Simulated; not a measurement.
System: HfTe2.

The calculation's input:

```
crystal:
  lattice:
    - [3.8886405107, 0.0, 0.0]
    - [-1.9443202554, 3.3676614684, 0.0]
    - [0.0, 0.0, 6.5687985217]
  atoms:
    - { symbol: Hf, position: [0.0, 0.0, 0.0] }
    - { symbol: Te, position: [0.3333333333, 0.6666666667, 0.2727777154] }
    - { symbol: Te, position: [0.6666666667, 0.3333333333, 0.7272222846] }
basis:
  ecutwfc: 420
kpoints:
  mp_grid: { grid: [12, 12, 6] }
  band_path:
    path:
      - [[0.0, 0.0, 0.0], [0.5, 0.0, 0.0], [0.33333333, 0.33333333, 0.0], [0.0, 0.0, 0.0], [0.0, 0.0, 0.5], [0.5, 0.0, 0.5], [0.33333333, 0.33333333, 0.5], [0.0, 0.0, 0.5]]
      - [[0.5, 0.0, 0.5], [0.5, 0.0, 0.0]]
      - [[0.33333333, 0.33333333, 0.5], [0.33333333, 0.33333333, 0.0]]
    npoints: 10
hamiltonian:
  xc: pbe
  dispersion: d3bj
scf:
  occupations: { method: gaussian, width: 0.1 }
output:
  forces: true
  stress: true
  eigenvalues: true
  populations: true
  dos: { projected: true, de: 0.02 }
  bader: false
  write_density: true
  write_potential: true
  elf: true
  volumetric_format: npy
magnetization:
  noncollinear: true
  spin_orbit: true
```

Run with:

```sh
dft run input.yaml --threads 2 --pin off --max-ram 5120MiB --backend cpu --events-out ev --progress --plain --runs-dir out
```

Below, planes, directions and counts refer to the conventional cell (a = 3.89 Å, b = 3.89 Å, c = 6.57 Å, α = 90.00°, β = 90.00°, γ = 120.00°).

Space group P-3m1; a cell that goes back to a database of computed crystals (as listed there, or changed since), not necessarily the ambient phase.

Theory: DFT PBE+D3(BJ), spin-orbit coupling, plane waves, PAW.

What will maps of the valence pseudo-density and electron localisation function show?

Hf–Te (2.87 Å): the density is about 0.36 e/Å³ at the midpoint; the ELF peaks at about 0.70 in the valence shell of Te, 1.3 Å from its nucleus, and is about 0.55 at the midpoint.

Does the calculation give a band gap?

It is gapless in this calculation (a metal or semimetal).

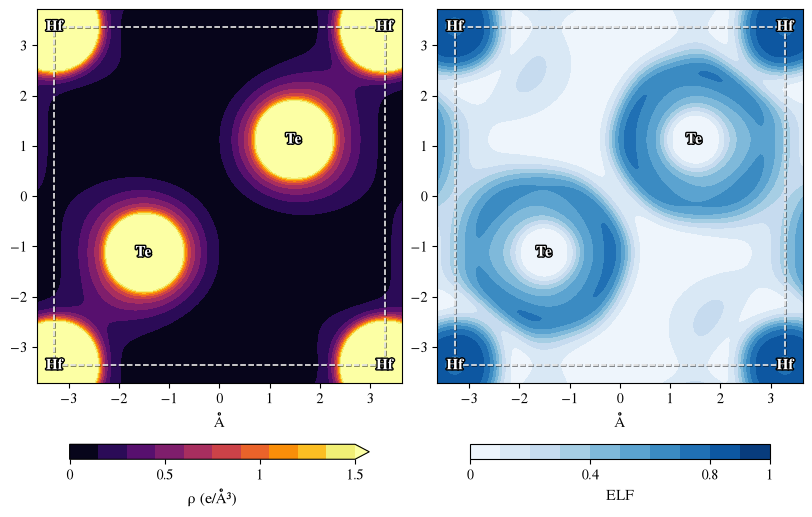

Computed valence pseudo-density and electron localisation function on the (110) plane of the conventional cell, in this order. 

In a PAW calculation such maps are meaningful between the atoms, not at the nuclei.

A run of the PBE+D3(BJ) single point with spin-orbit coupling behind this (3 atoms in its input) needed 2.1 min (wall time) on 2 threads of Arm Neoverse V2, with a peak memory of 1.2 GiB. The host was shared, and the program was a development build.
